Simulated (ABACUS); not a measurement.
# TiSe$_{2}$: band-structure run (part 1 of 2)

- system: TiSe$_{2}$ (P-3m1, 3 atoms in the cell)
- method: Kohn-Sham DFT of a periodic cell, PBE, PseudoDojo NC SR 0.5 PBE stringent, no spin polarisation (ABACUS 3.10.1)

The structure derives from an entry of the Crystallography Open Database. It belongs to a series of runs on one base structure; here: bands on the converged density.

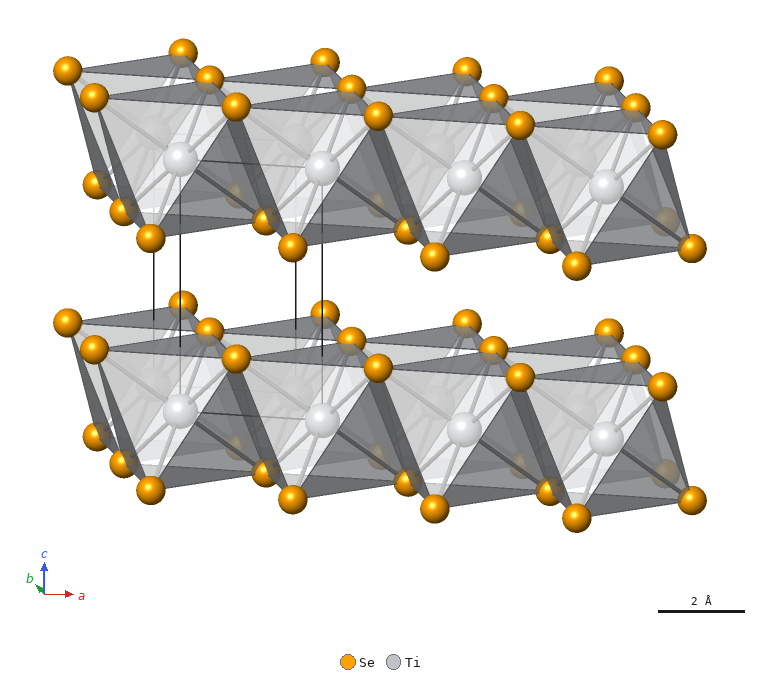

*The structure (polyhedral view of the cell of the calculation, repeated 3 × 1 × 1, seen slightly off an axis; polyhedra are completed across the faces of the cell).*

Input
```
INPUT_PARAMETERS
suffix              TiSe2
calculation         nscf
basis_type          lcao
pseudo_dir          ./
orbital_dir         ./
symmetry            -1
dft_functional      pbe
ecutwfc             105.0
pseudo_rcut         10
nspin               1
nbands              42
ks_solver           genelpa
smearing_method     fd
smearing_sigma      0.00367493
scf_thr             1e-07
scf_nmax            100
mixing_type         broyden
mixing_beta         0.7
init_chg            file
out_band            1
```

File STRU
```
ATOMIC_SPECIES
Se 78.9710 Se.upf
Ti 47.8670 Ti.upf

NUMERICAL_ORBITAL
Se_confined-atom_7au_4s4p3d1f.orb
Ti_confined-atom_7au_4s3p3d1f.orb

LATTICE_CONSTANT
1.8897261246

LATTICE_VECTORS
3.5360000000 0.0000000000 0.0000000000
-1.7680000000 3.0622658278 0.0000000000
0.0000000000 0.0000000000 6.0040000000

ATOMIC_POSITIONS
Direct

Se
0.0
2
0.6666666667 0.3333333333 0.7448000000 1 1 1
0.3333333333 0.6666666667 0.2552000000 1 1 1

Ti
0.0
1
0.0000000000 0.0000000000 0.0000000000 1 1 1
```

File KPT
```
K_POINTS
12
Line
0.00000000 0.00000000 0.00000000 10 // G
0.50000000 0.00000000 0.00000000 10 // M
0.33333333 0.33333333 0.00000000 10 // K
0.00000000 0.00000000 0.00000000 10 // G
0.00000000 0.00000000 0.50000000 10 // A
0.50000000 0.00000000 0.50000000 10 // L
0.33333333 0.33333333 0.50000000 10 // H
0.00000000 0.00000000 0.50000000 1 // A
0.50000000 0.00000000 0.50000000 10 // L
0.50000000 0.00000000 0.00000000 1 // M
0.33333333 0.33333333 0.00000000 10 // K
0.33333333 0.33333333 0.50000000 1 // H
```

Run as:
```bash
OMP_NUM_THREADS=1 mpirun -np 4 abacus > log
```

The program's output
```
ABACUS v3.10.1

               Atomic-orbital Based Ab-initio Computation at UStc

 ------------------------------------------------------------------------------------

 READING GENERAL INFORMATION
                           global_out_dir = OUT.TiSe2/
                           global_in_card = INPUT
                               pseudo_dir = ./
                              orbital_dir = ./
                                    DSIZE = 4
                                    GSIZE = 1

 READING UNITCELL INFORMATION
                                    ntype = 2
                  lattice constant (Bohr) = 1.88973
              lattice constant (Angstrom) = 1

 READING ATOM TYPE 1
                               atom label = Se
                      L=0, number of zeta = 4
                      L=1, number of zeta = 4
                      L=2, number of zeta = 3
                      L=3, number of zeta = 1
             number of atom for this type = 2

 READING ATOM TYPE 2
                               atom label = Ti
                      L=0, number of zeta = 4
                      L=1, number of zeta = 3
                      L=2, number of zeta = 3
                      L=3, number of zeta = 1
             number of atom for this type = 1

                        TOTAL ATOM NUMBER = 3
DIRECT COORDINATES
    atom                   x                   y                   z     mag                  vx                  vy                  vz
taud_Se1            0.6666666667        0.3333333333        0.7448000000  0.0000        0.0000000000        0.0000000000        0.0000000000
taud_Se2            0.3333333333        0.6666666667        0.2552000000  0.0000        0.0000000000        0.0000000000        0.0000000000
taud_Ti1            0.0000000000        0.0000000000        0.0000000000  0.0000        0.0000000000        0.0000000000        0.0000000000

                          Volume (Bohr^3) = 438.725
                             Volume (A^3) = 65.0123

 Lattice vectors: (Cartesian coordinate: in unit of a_0)
               +3.536                  +0                  +0
               -1.768            +3.06227                  +0
                   +0                  +0              +6.004
 Reciprocal vectors: (Cartesian coordinate: in unit of 2 pi/a_0)
            +0.282805           +0.163278                  -0
                   -0           +0.326556                  -0
                   +0                  -0           +0.166556
 The esolver type has been set to : ksdft_lcao

                PAO radial cut off (Bohr) = 10

 Read in pseudopotential file is Se.upf
                     pseudopotential type = NC
          exchange-correlation functional = PBE
                 nonlocal core correction = 1
                        valence electrons = 24
                                     lmax = 2
                           number of zeta = 5
                     number of projectors = 6
                           L of projector = 0
                           L of projector = 0
                           L of projector = 1
                           L of projector = 1
                           L of projector = 2
                           L of projector = 2
                PAO radial cut off (Bohr) = 10

 Read in pseudopotential file is Ti.upf
                     pseudopotential type = NC
          exchange-correlation functional = PBE
                 nonlocal core correction = 1
                        valence electrons = 12
                                     lmax = 2
                           number of zeta = 4
                     number of projectors = 6
                           L of projector = 0
                           L of projector = 0
                           L of projector = 1
                           L of projector = 1
                           L of projector = 2
                           L of projector = 2
     initial pseudo atomic orbital number = 36

 SETUP THE ELECTRONS NUMBER
            electron number of element Se = 24
      total electron number of element Se = 48
            electron number of element Ti = 12
      total electron number of element Ti = 12
            AUTOSET number of electrons:  = 60
                           occupied bands = 30
                                   NLOCAL = 111
                                   NBANDS = 42
                                   NBANDS = 42
                                   NLOCAL = 111

%%%%%%%%%%%%%%%%%%%%%%%%%%%%%%%%%%%%%%%%%%%%%%%%%%%%%%%%%%%%%%%%%%%%%%%%%%%%%%%%%%%%%%%%%%%%%%%%%%%%%%%%%%
 Warning: the number of valence electrons in pseudopotential > 6 for Se: [Ar] 3d10 4s2 4p4
 Warning: the number of valence electrons in pseudopotential > 4 for Ti: [Ar] 3d2 4s2
 Pseudopotentials with additional electrons can yield (more) accurate outcomes, but may be less efficient.
 If you're confident that your chosen pseudopotential is appropriate, you can safely ignore this warning.
%%%%%%%%%%%%%%%%%%%%%%%%%%%%%%%%%%%%%%%%%%%%%%%%%%%%%%%%%%%%%%%%%%%%%%%%%%%%%%%%%%%%%%%%%%%%%%%%%%%%%%%%%%

 SETUP THE PLANE WAVE BASIS
 energy cutoff for charge/potential (unit:Ry) = 420
            fft grid for charge/potential = [ 45, 45, 75 ]
                        fft grid division = [ 5, 5, 5 ]
        big fft grid for charge/potential = [ 9, 9, 15 ]
                                     nbxx = 324
                                     nrxx = 40500

 SETUP PLANE WAVES FOR CHARGE/POTENTIAL
                    number of plane waves = 63687
                         number of sticks = 1285

 PARALLEL PW FOR CHARGE/POTENTIAL
     PROC   COLUMNS(POT)             PW
        1            322          15928
        2            321          15921
        3            321          15919
        4            321          15919
 --------------- sum -------------------
        4           1285          63687
                            number of |g| = 2727
                                  max |g| = 37.9782
                                  min |g| = 0

----------- Double Check Mixing Parameters Begin ------------
mixing_type: broyden
mixing_beta: 0.7
mixing_gg0: 1
mixing_gg0_min: 0.1
mixing_ndim: 8
----------- Double Check Mixing Parameters End ------------

 SETUP K-POINTS
                                    nspin = 1
                                   nkstot = 93
K-POINTS DIRECT COORDINATES
 KPOINTS    DIRECT_X    DIRECT_Y    DIRECT_Z  WEIGHT
       1  0.00000000  0.00000000  0.00000000  1.0000
       2  0.05000000  0.00000000  0.00000000  1.0000
       3  0.10000000  0.00000000  0.00000000  1.0000
       4  0.15000000  0.00000000  0.00000000  1.0000
       5  0.20000000  0.00000000  0.00000000  1.0000
       6  0.25000000  0.00000000  0.00000000  1.0000
       7  0.30000000  0.00000000  0.00000000  1.0000
       8  0.35000000  0.00000000  0.00000000  1.0000
       9  0.40000000  0.00000000  0.00000000  1.0000
      10  0.45000000  0.00000000  0.00000000  1.0000
      11  0.50000000  0.00000000  0.00000000  1.0000
      12  0.48333333  0.03333333  0.00000000  1.0000
      13  0.46666667  0.06666667  0.00000000  1.0000
      14  0.45000000  0.10000000  0.00000000  1.0000
      15  0.43333333  0.13333333  0.00000000  1.0000
      16  0.41666666  0.16666666  0.00000000  1.0000
      17  0.40000000  0.20000000  0.00000000  1.0000
      18  0.38333333  0.23333333  0.00000000  1.0000
      19  0.36666666  0.26666666  0.00000000  1.0000
      20  0.35000000  0.30000000  0.00000000  1.0000
      21  0.33333333  0.33333333  0.00000000  1.0000
      22  0.30000000  0.30000000  0.00000000  1.0000
      23  0.26666666  0.26666666  0.00000000  1.0000
      24  0.23333333  0.23333333  0.00000000  1.0000
      25  0.20000000  0.20000000  0.00000000  1.0000
      26  0.16666666  0.16666666  0.00000000  1.0000
      27  0.13333333  0.13333333  0.00000000  1.0000
      28  0.10000000  0.10000000  0.00000000  1.0000
      29  0.06666667  0.06666667  0.00000000  1.0000
      30  0.03333333  0.03333333  0.00000000  1.0000
[... 63 further k points ...]

           k-point number in this process = 93
       minimum distributed K point number = 93

[... K-POINTS CARTESIAN COORDINATES: 93 rows ...]

[... K-POINTS DIRECT COORDINATES: 93 rows ...]

 SETUP PLANE WAVES FOR WAVE FUNCTIONS
     energy cutoff for wavefunc (unit:Ry) = 105
              fft grid for wave functions = [ 45, 45, 75 ]
                    number of plane waves = 9717
                         number of sticks = 367

 PARALLEL PW FOR WAVE FUNCTIONS
     PROC   COLUMNS(POT)             PW
        1             92           2430
        2             92           2430
        3             92           2430
        4             91           2427
 --------------- sum -------------------
        4            367           9717

 SET NONLOCAL PSEUDOPOTENTIAL PROJECTORS
 SET NONLOCAL PSEUDOPOTENTIAL PROJECTORS
 max number of nonlocal projetors among all species is 6

 -------------------------------------------
 NONSELF-CONSISTENT
 -------------------------------------------

 SETUP SEARCHING RADIUS FOR PROGRAM TO SEARCH ADJACENT ATOMS
                  longest orb rcut (Bohr) = 7
   longest nonlocal projector rcut (Bohr) = 1.7
                     search radius (Bohr) = 17.4
              searching radius is (Bohr)) = 17.4
         searching radius unit is (Bohr)) = 1.89
                         PeriodicBoundary = 1
                        Radius(unit:lat0) = 9.21
                                   glayer = [ 5, 5, 3 ]
                             glayer_minus = [ 4, 4, 2 ]

Find the coordinate range of the input atom(unit:lat0).
                                  min_tau = [ -21.2, -12.2, -12 ]
                                  max_tau = [ 23, 14.3, 16.5 ]
                                BoxNumber = [ 9, 9, 5 ]

 SETUP EXTENDED REAL SPACE GRID FOR GRID INTEGRATION
                          real space grid = [ 45, 45, 75 ]
                 big cell numbers in grid = [ 9, 9, 15 ]
             meshcell numbers in big cell = [ 5, 5, 5 ]
                        extended fft grid = [ 11, 11, 10 ]
                dimension of extened grid = [ 32, 32, 36 ]
                            UnitCellTotal = 75
              Atom number in sub-FFT-grid = 3
    Local orbitals number in sub-FFT-grid = 111
                                ParaV.nnr = 95052
                                 init_chg = file
 try to read charge from file
 Read in the charge density: OUT.TiSe2//TiSe2-CHARGE-DENSITY.restart

 LCAO ALGORITHM --------------- ION=   1  ELEC=   1--------------------------------
[... levels at 93 k points of this process ...]

 Density error is 0.00000000000
----------------------------------------------------------
     Energy           Rydberg                 eV
```

Hardware: the ABACUS run behind this (3 atoms in its input, one SCF iteration) took 4 MPI ranks of Intel Xeon Platinum 8488C (Sapphire Rapids).
